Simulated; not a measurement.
Molecular dynamics of CsGdCdSe3 (part 1 of 6)

CsGdCdSe3 (disordered cell, 18 atoms in the cell), computed with DFT PBEsol, scalar-relativistic, plane waves, PAW, spin-polarised.

The structure derives from an entry of the Crystallography Open Database. It belongs to a series of runs on one base structure; here: melt, thermostat set to 1870 K. Figures and captions count atoms from 1; the log counts them from 0 in places.

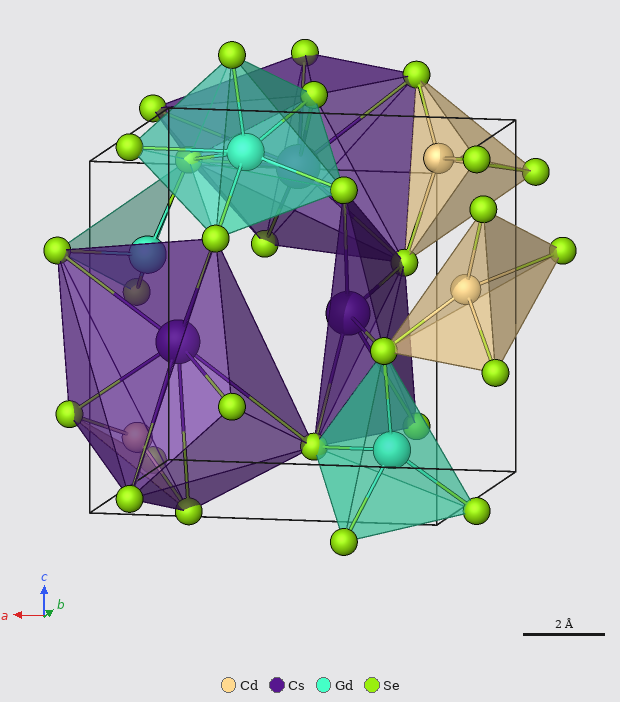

Figure 1. The starting structure (polyhedral view of the cell of the calculation, seen at an oblique angle; polyhedra are completed across the faces of the cell). An atom can appear more than once, as a periodic image.

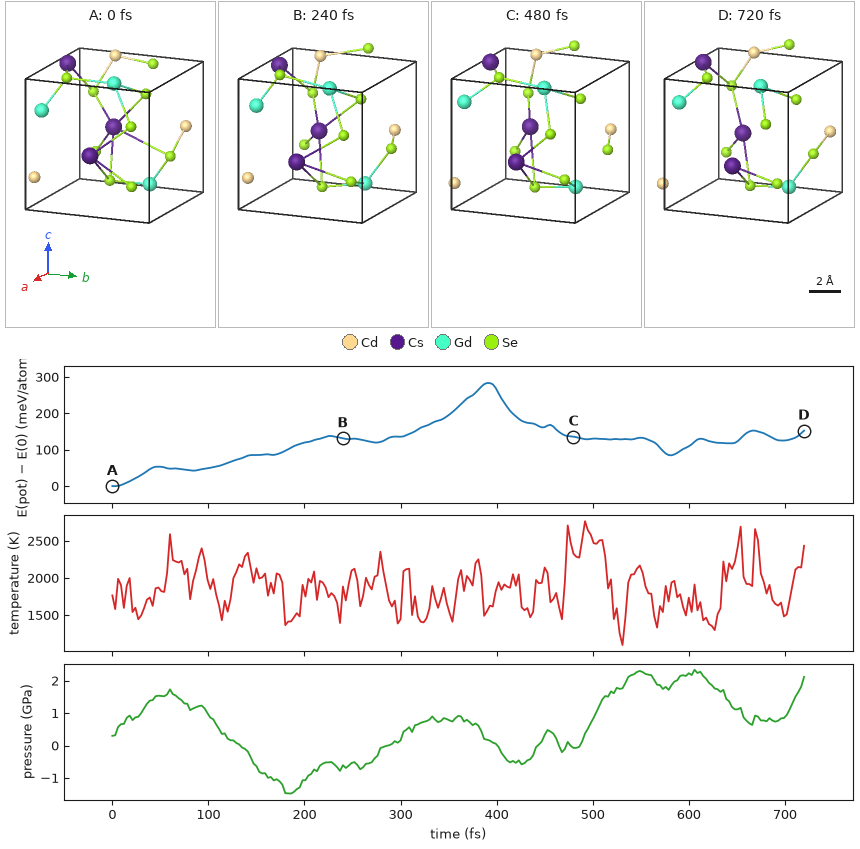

Figure 2. Frames of the molecular dynamics (ball-and-stick, simulation cell, seen slightly off an axis) above the curves, on which the letters mark them. The trajectory kept here has 241 frames over 720 fs. The temperature starts at 1766 K, ranges from 1098 to 2766 K and averages 1905 K over the second half. The potential energy ends 152.6 meV/atom above its first value. With the common drift removed, the root-mean-square displacement is 0.68 Å, and Se16 has moved furthest (1.31 Å).

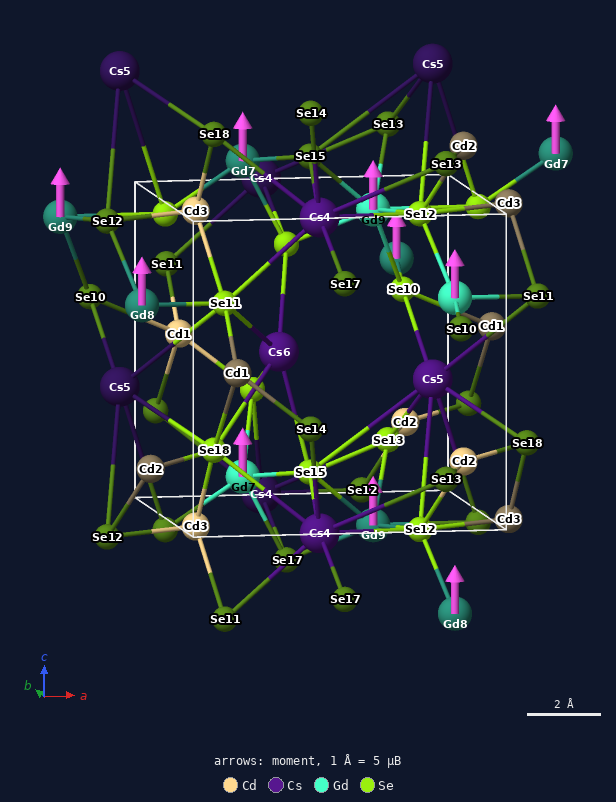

Figure 3. Magnetic moments of the sites as pink arrows (ball-and-stick view of the cell of the calculation, seen slightly off an axis; neighbours outside the cell are drawn fainter; atoms are numbered from 1 in the order of the input); small moments hardly show. The run is collinear, so the axis drawn is arbitrary. Site moments: Gd9 (6.88 μB); Gd7 (6.84 μB); Gd8 (6.81 μB). They are counted near the atoms and needn't add up to the moment of the cell.

The input and output of the run follow.

## The input
```yaml
crystal:
  lattice:
    - [8.7930079625, 0.0, 0.0]
    - [0.0, 8.7930079625, 0.0]
    - [0.0, 0.0, 8.7930079625]
  atoms:
    - { symbol: Cd, position: [0.1248080298, 0.9140998205, 0.5271727286] }
    - { symbol: Cd, position: [0.8661939159, 0.0134863974, 0.2176482733] }
    - { symbol: Cd, position: [0.0671118464, 0.3188269602, -0.0076973659] }
    - { symbol: Cs, position: [0.4196509335, 0.0875390996, 0.9915921875] }
    - { symbol: Cs, position: [0.849739251, 0.4554181023, 0.4228704234] }
    - { symbol: Cs, position: [0.3537511865, 0.4301691772, 0.5249306062] }
    - { symbol: Gd, position: [0.2874033563, 0.6941274278, 0.0982652357], spin: 7.58 }
    - { symbol: Gd, position: [0.8480309619, 0.0643451027, 0.7299643111], spin: 7.58 }
    - { symbol: Gd, position: [0.6822965503, 0.5771707499, 0.9497760079], spin: 7.58 }
    - { symbol: Se, position: [0.8129593457, 0.7716817759, 0.6696386521] }
    - { symbol: Se, position: [0.1319682644, 0.1690204315, 0.7160728191] }
    - { symbol: Se, position: [0.7677397802, 0.2320844026, -0.0227095211] }
    - { symbol: Se, position: [0.7617331894, 0.7537186397, 0.1960019833] }
    - { symbol: Se, position: [0.3547551661, -0.1107226337, 0.3478172672] }
    - { symbol: Se, position: [0.4551070597, 0.444210561, 0.139981222] }
    - { symbol: Se, position: [0.0228343931, 0.6043456372, 0.9474763398] }
    - { symbol: Se, position: [0.432994149, 0.7259538519, 0.8268717635] }
    - { symbol: Se, position: [0.0979714796, 0.1733108859, 0.251308427] }
basis:
  ecutwfc: 420
kpoints:
  mp_grid: { grid: [1, 1, 1] }
hamiltonian:
  xc: pbesol
scf:
  occupations: { method: gaussian, width: 0.1 }
  lower_state_search: "off"
  convergence: { dr2_threshold: 1.0e-06 }
output:
  forces: true
  stress: true
  eigenvalues: true
  populations: true
magnetization:
  spin_polarized: true
md:
  timestep: 3.0
  n_steps: 240
  ensemble: nvt_langevin
  friction: 0.04
  temperature: 1870
  initial_velocities: maxwell_boltzmann
  seed: 61035
```

Command:
```bash
dft run input.yaml --threads 8 --pin off --max-ram 14336MiB --backend cpu --events-out ev --progress --plain --runs-dir out
```

## What the program printed
```
Warning: md: disabling space-group detection — thermal motion breaks the input geometry's symmetry, so no spatial operation reduces the k-mesh or symmetrises the density; time reversal is kept, so that k and −k are solved as one point where they differ and the mesh holds both, and exact exchange and, on two spinor components, a DFT+U term hold to it where the run has them: on two components no moment then forms, and a state that bears one, which a typed moment (crystal.atoms[].spin; refused beside efield: under a hybrid functional) reaches, can lie lower, under hf by electronvolts; crystal.symmetry.detect: false (a key that needs symmetry detection or time reversal refuses this as the deck is read) with time_reversal: false beside it drops time reversal too
Warning: scf.convergence.dr2_threshold = 1e-6 eV is looser than this run's default, which is 1e-7 eV or tighter. The error in the forces grows as the threshold's square root, so leave the key out unless less accurate forces are enough
Warning: output.stress: scf.convergence.dr2_threshold = 1e-6 eV is looser than the 1.8e-9 eV advised for a printed stress (1e-10 eV for each atom of the cell: 18). What an SCF threshold leaves in a stress goes as its square root, and in the free energy as the threshold itself, and one threshold admits the most on a small cell: of the crystals measured, under no hybrid functional and no lock of the moments, on runs that ended without the residual-converged pass, on stresses that held no estimate of that error, the worst erred by over 100 MPa in a component at 1e-7 eV an atom and by under 5 at 1e-10. Set scf.convergence.dr2_threshold to 1.8e-9 eV or tighter. The threshold is an SCF's pass mark: one that does not reach it within its budget of iterations ends unconverged, or closes short of it on a stop that the run arms, and scf.convergence.dr2_threshold's page says what that costs each kind of run
Gd: projections on atomic orbitals take those of the free atom [Kr 4d10] 4f7 5s2 5p6 5d1 6s2, of charge +0.00 (hamiltonian.pseudopotentials.projection_atoms); the dataset's partial waves leave at most 2.5e-4 of an orbital's norm unspanned inside its sphere
Engine: dft, x86_64-unknown-linux-gnu
Pseudopotentials: kind: paw
Pseudopotential: Cd, paw, valence charge 20, recommended cutoff 420 eV (normal), Cd.paw
Pseudopotential: Cs, paw, valence charge 9, recommended cutoff 420 eV (normal), Cs.paw
Pseudopotential: Gd, paw, valence charge 18, recommended cutoff 420 eV (normal), Gd.paw
Pseudopotential: Se, paw, valence charge 16, recommended cutoff 420 eV (normal), Se.paw
Functional definition: PBEsol
  exchange = pbesol_x
  correlation = pbesol_c
Crystal: 18 atoms, lattice volume = 679.849 Å³
Basis set: ecut = 420 eV, 13205 PW (Γ), exchange–correlation on 120×120×120 points (8 copies of the dense FFT grid, shifted against one another)
Bands: 185, of which v1, the nominal top of the filled ones, is band 143 counted from 1 (142 counted from 0)
Symmetry: 1 space group operations
k-points: 1
Non-local potential: Cd, projectors of the file, l = 0: 3, l = 1: 2, l = 2: 2, l = 3: 1
Non-local potential: Cs, projectors of the file, l = 0: 3, l = 1: 2, l = 2: 2, l = 3: 2
Non-local potential: Gd, projectors of the file, l = 0: 3, l = 1: 2, l = 2: 2, l = 3: 3
Non-local potential: Se, projectors of the file, l = 0: 2, l = 1: 2, l = 2: 3, l = 3: 1
PAW form: soft (Blöchl's): semilocal exchange-correlation on the pseudo side does not see the compensation charge
PAW frozen core: Cd, regenerated for the run's functional, and the local potential with it (the file was generated under x = pbe(κ = 0.804, μ = 0.2195149727645171), c = pbe(β = 0.06672455060314922))
PAW frozen core: Cs, regenerated for the run's functional, and the local potential with it (the file was generated under x = pbe(κ = 0.804, μ = 0.2195149727645171), c = pbe(β = 0.06672455060314922))
PAW frozen core: Gd, regenerated for the run's functional, and the local potential with it (the file was generated under x = pbe(κ = 0.804, μ = 0.2195149727645171), c = pbe(β = 0.06672455060314922))
PAW frozen core: Se, regenerated for the run's functional, and the local potential with it (the file was generated under x = pbe(κ = 0.804, μ = 0.2195149727645171), c = pbe(β = 0.06672455060314922))
PAW one-centre angular grid: Cd, 590 points (default); XC on 64 Gauss nodes
PAW one-centre angular grid: Cs, 194 points (default); XC on 64 Gauss nodes
PAW one-centre angular grid: Gd, 590 points (default); XC on 64 Gauss nodes
PAW one-centre angular grid: Se, 590 points (default); XC on 64 Gauss nodes
Initial density: superposition of atomic densities (chi_scale 0.1, normalization cell, long waves kept (reshape's long-wave potential 0.10 eV rms))
Starting moments: Σ|m| = 22.74 μB on 3 of 18 sites
Initial wavefunctions: pseudopotential atomic-orbital guess
Functional: x = pbesol(κ = 0.804, μ = 0.12345679012345678), c = pbesol(β = 0.046)
```

Run time: a run of the PBEsol dynamics calculation behind this (18 atoms in its input) took 7.1 min (wall time) on 8 threads of AMD EPYC 9R45 (Zen 5), with a peak memory of 1.4 GiB. The host was shared with other jobs. The program was a development build.
